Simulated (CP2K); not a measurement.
**Energy of ZrSeS along an even scaling of the cell**

System: ZrSeS (3 atoms in the cell).
Method: Kohn-Sham DFT of a periodic cell, PBE, GTH-PBE with UZH-TZVP basis, no spin polarisation (CP2K 2026.2).

The 6 runs differ only in the geometry, by an even scaling of the cell at fixed fractional positions. The structure derives from a Materials Project entry.

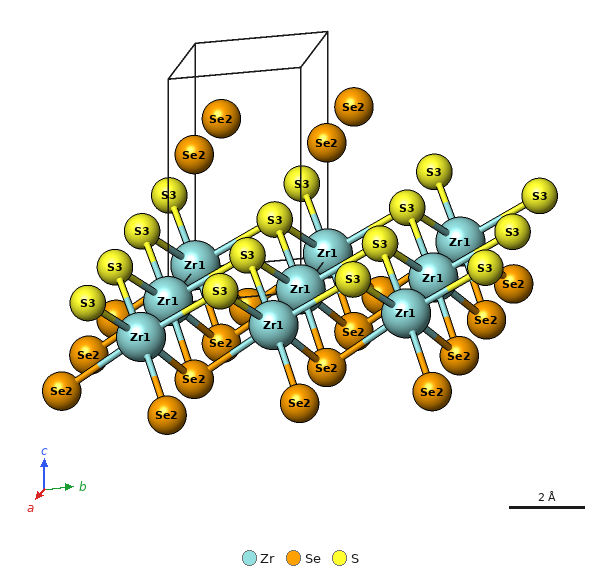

Figure 1. The structure of run 4 (ball-and-stick view of the cell of the calculation, repeated 2 × 2 × 1, seen slightly off an axis; bonded neighbours outside the cell are drawn too; atoms are numbered from 1 in the order of the input). An atom can appear more than once, as a periodic image.

**Input of run 4**
```
&GLOBAL
  PROJECT zrses_eos
  RUN_TYPE ENERGY_FORCE
  PRINT_LEVEL LOW
&END GLOBAL
&FORCE_EVAL
  METHOD QS
  STRESS_TENSOR ANALYTICAL
  &DFT
    BASIS_SET_FILE_NAME BASIS_MOLOPT_UZH
    POTENTIAL_FILE_NAME POTENTIAL_UZH
    WFN_RESTART_FILE_NAME previous-RESTART.kp
    &MGRID
      CUTOFF 450
      REL_CUTOFF 60
      NGRIDS 5
    &END MGRID
    &QS
      METHOD GPW
      EPS_DEFAULT 1.0E-10
    &END QS
    &KPOINTS
      SCHEME MONKHORST-PACK 8 8 5
      GAMMA_CENTERED T
      SYMMETRY T
      SYMMETRY_BACKEND SPGLIB
    &END KPOINTS
    &SCF
      SCF_GUESS RESTART
      EPS_SCF 1.0E-6
      MAX_SCF 100
      ADDED_MOS 15
      CHOLESKY OFF
      EPS_EIGVAL 1.0E-7
      &DIAGONALIZATION ON
        ALGORITHM STANDARD
      &END DIAGONALIZATION
      &MIXING ON
        METHOD BROYDEN_MIXING
        ALPHA 0.4
        BETA 1.5
        NBUFFER 8
      &END MIXING
      &SMEAR ON
        METHOD FERMI_DIRAC
        ELECTRONIC_TEMPERATURE 580.23
      &END SMEAR
    &END SCF
    &XC
      &XC_FUNCTIONAL PBE
      &END XC_FUNCTIONAL
    &END XC
    &PRINT
      &KPOINTS ON
      &END KPOINTS
      &MULLIKEN ON
      &END MULLIKEN
      &MO ON
        ENERGIES T
        OCCUPATION_NUMBERS T
        &EACH
          QS_SCF 0
        &END EACH
        ADD_LAST NUMERIC
      &END MO
    &END PRINT
  &END DFT
  &SUBSYS
    &CELL
      A 3.7748591526 0.0000000000 0.0000000000
      B -1.8874295762 3.2691239218 0.0000000000
      C 0.0000000000 0.0000000000 6.2761123021
      PERIODIC XYZ
    &END CELL
    &COORD
      SCALED
      Zr  0.0000000000 0.0000000000 0.0125095500
      Se  0.6666666667 0.3333333333 0.7533784300
      S   0.3333333333 0.6666666667 0.2341120300
    &END COORD
    &KIND Zr
      BASIS_SET TZVP-MOLOPT-PBE-GTH-q12
      POTENTIAL GTH-PBE-q12
    &END KIND
    &KIND Se
      BASIS_SET TZVP-MOLOPT-PBE-GTH-q6
      POTENTIAL GTH-PBE-q6
    &END KIND
    &KIND S
      BASIS_SET TZVP-MOLOPT-PBE-GTH-q6
      POTENTIAL GTH-PBE-q6
    &END KIND
    &PRINT
      &ATOMIC_COORDINATES ON
      &END ATOMIC_COORDINATES
      &CELL ON
      &END CELL
    &END PRINT
  &END SUBSYS
  &PRINT
    &FORCES ON
    &END FORCES
    &STRESS_TENSOR ON
    &END STRESS_TENSOR
  &END PRINT
&END FORCE_EVAL
```

Command:
```bash
OMP_NUM_THREADS=1 cp2k.psmp -i zrses_eos.inp -o zrses_eos.out
```

Run 2 differs from it as follows:
```diff
-      A 3.7748591526 0.0000000000 0.0000000000
-      B -1.8874295762 3.2691239218 0.0000000000
-      C 0.0000000000 0.0000000000 6.2761123021
+      A 3.6993416233 0.0000000000 0.0000000000
+      B -1.8496708116 3.2037238230 0.0000000000
+      C 0.0000000000 0.0000000000 6.1505562282
```

**Results, with one run withheld**

```csv
run,volume per atom (Å³),"free energy per atom, from the lowest run given (meV)",pressure (GPa),gap on the mesh (eV)
1,23.792,36.51,6.92,0.63
2,24.298,?,?,?
3,24.804,6.36,2.76,0.69
4,25.817,0.00,−0.64,0.73
5,26.323,4.35,−2.10,0.75
6,26.829,13.09,−3.41,0.77
```

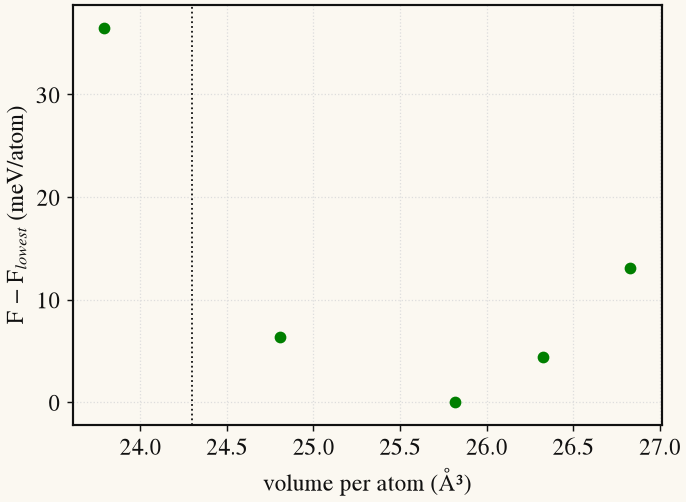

Figure 2. Free energy per atom of the runs given; the dotted line marks run 2.

What should run 2 give?

A cubic polynomial in V^(−2/3) (the Birch–Murnaghan form), fitted to the 5 runs given, misses them by under 0.01 meV per atom. With x = V^(−2/3) − 0.11551 Å⁻², it reads F = −0.22242 + 916.06 x + 1.098e+06 x² + 4.0743e+05 x³ (meV per atom). At run 2 it gives 18.15 meV per atom, and the run itself gives 18.15. The slope of the fit gives a pressure −dF/dV of 4.74 GPa there, and the run prints 4.74 GPa. The fit has its minimum at 25.611 Å³ per atom, where V d²F/dV² gives 80.8 GPa. Cell shape and fractional positions are held, so this is the stiffness under even scaling; the relaxed bulk modulus wasn't computed and can be far lower in a crystal of layers, chains or molecules like this one. The gap on the mesh goes, without turning, from 0.63 eV in run 1 to 0.77 eV in run 6; run 2 has 0.66 eV. These are gaps of this functional on this mesh, which can miss the band edges; they aren't the measured gap.

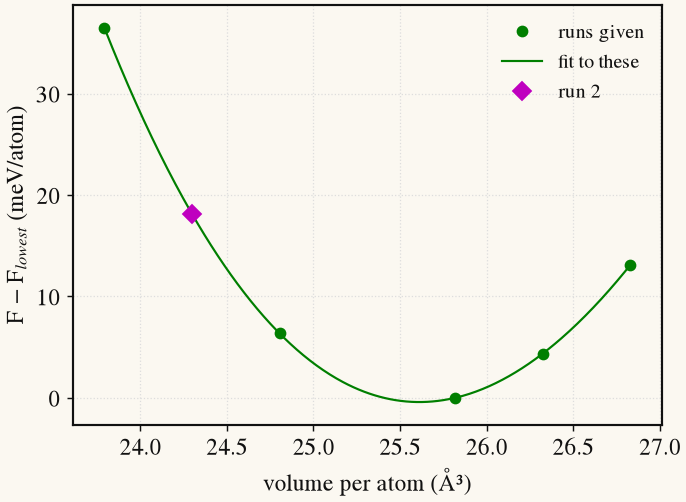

Figure 3. The fit and the withheld run.

**Some lines of the output (run 2)**
```
[...]
 CELL| Volume [angstrom^3]:                                            72.894356
 CELL_REF| Volume [angstrom^3]:                                        72.894356
                        Smear method:                                FERMI_DIRAC
  Step     Update method      Time    Convergence         Total energy    Change
  Fermi energy:                                                 0.21115099290470
  Total energy:                                               -66.44805371085319
  Total energy (extrapolated to T->0):                        -66.44805290215616
 MO| E(Fermi):            0.211151 a.u.          5.745711 eV
 MO| Band gap:            0.128224 a.u.          3.489147 eV
 MO| Band gap:            0.131114 a.u.          3.567799 eV
 MO| Band gap:            0.131537 a.u.          3.579302 eV
 MO| Band gap:            0.108232 a.u.          2.945132 eV
 MO| Band gap:            0.109598 a.u.          2.982304 eV
```

Run times: 6 timed runs behind this (PBE single point; inputs of 3 atoms) needed 48 to 85 s of wall time each (median 67 s), on one thread of AMD EPYC 7R43 (Zen 3). The hosts were shared with other jobs, which can slow a run.
